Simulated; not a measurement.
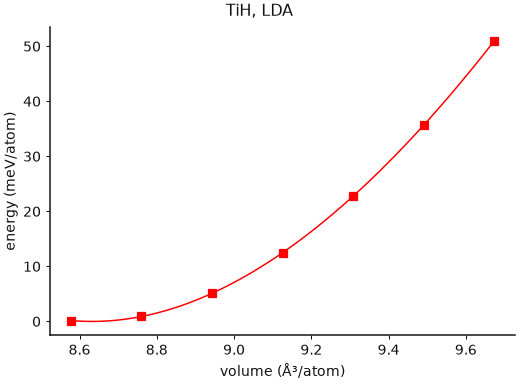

The plot gives the computed energy against volume for TiH, space group Fm-3m (No. 225).

Starting cell:
```yaml
crystal:
  lattice:
    - [0.00000, 2.08970, 2.08970]
    - [2.08970, 0.00000, 2.08970]
    - [2.08970, 2.08970, 0.00000]
  atoms:
    - { symbol: Ti, position: [0.00000, 0.00000, 0.00000] }
    - { symbol: H, position: [0.50000, 0.50000, 0.50000] }
```

Computed with an electronic-structure code: all-electron LAPW DFT, no spin polarisation; energies at scaled volumes of the given cell, shape and fractions fixed, counted from the fit's minimum, third-order Birch-Murnaghan fit. Level: LDA.

- k mesh: 11×11×11
- occupations: Gaussian
- smearing width: 0.05 eV
- potentials: all electron LAPW, scalar relativistic
- program settings: basis error eV/atom 0.001

This calculation gives: equilibrium volume 8.63 Å³/atom and bulk modulus 154 GPa.

Now H is replaced by C on all its sites, which gives TiC in the same structure. The second calculation uses occupations Fermi–Dirac. How do these quantities change?

The equilibrium volume rises from 8.63 to 9.68 Å³/atom (+12 %) and the bulk modulus rises from 154 to 283 GPa (+84 %).

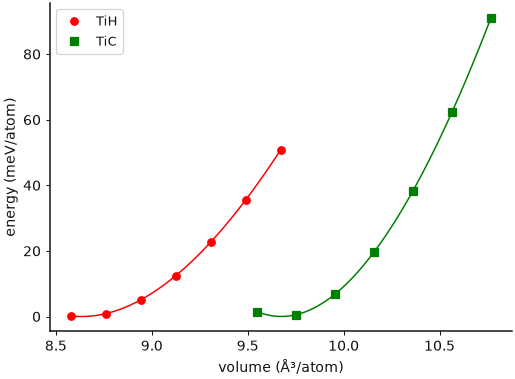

The two results together.

V0 and the bulk modulus come from third-order Birch–Murnaghan fits.

Timing: of two timed runs behind this (LDA equation of state; inputs of 2 atoms), the shorter took 22 s of wall time and the longer 47 s, on one thread of Arm Neoverse V2. The hosts were shared, and the program was a development build.
